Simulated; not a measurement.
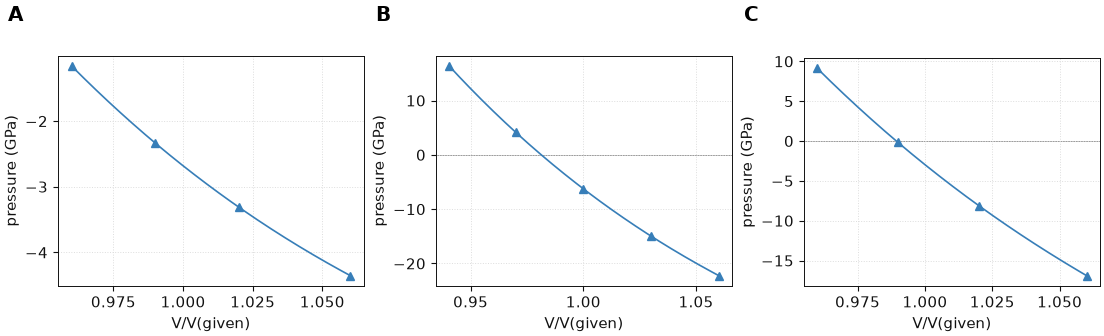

Each panel shows the pressure against V/V(given) for one of these solids: CdTe, P3_121 (No. 152), 32.4 Å³/atom; HfN, Fm-3m (No. 225), 11.5 Å³/atom; Ru, P6_3/mmc (No. 194), 13.6 Å³/atom.

Calculation: periodic Kohn-Sham DFT of a crystal at fixed atoms, scaled to the stated factor times the given cell; pressure positive in compression. Level: PBEsol.

Which panel belongs to which solid?

A is CdTe (pressure from −4.352 GPa to −1.161 GPa); B is Ru (pressure from −22.2 GPa to 16.4 GPa); C is HfN (pressure from −16.9 GPa to 9.1 GPa).

For CdTe, limits of the calculation: PAW files made with PBE; field gradient without spin-orbit coupling on heavy atoms; no gap: field gradients move with the k mesh; no spin-orbit coupling on heavy atoms; the volumes run don't bracket the minimum of the energy, so any equilibrium value is extrapolated; the atomic fractions, and in a volume scan the shape, are frozen while scaling, which makes layered, chain and framework solids too stiff.

For HfN, limits of the calculation: no spin-orbit coupling on heavy atoms.

For Ru, limits of the calculation: PAW files made with PBE; field gradient without spin-orbit coupling on heavy atoms; no gap: field gradients move with the k mesh; the atomic fractions, and in a volume scan the shape, are frozen while scaling, which makes layered, chain and framework solids too stiff.

Timing: 13 timed runs behind this (inputs of 2 to 6 atoms) took 2.9 to 21 s of wall time each (median 7.9 s), on 1 to 2 threads of Arm Neoverse V2 or Intel Xeon Platinum 8488C (Sapphire Rapids). Launch command of the longest: `dft run input.yaml --threads 2 --pin off --max-ram 8192MiB --backend cpu --events-out ev --progress --plain --runs-dir out`. The hosts were shared, so the times are rough. The program was a development build.
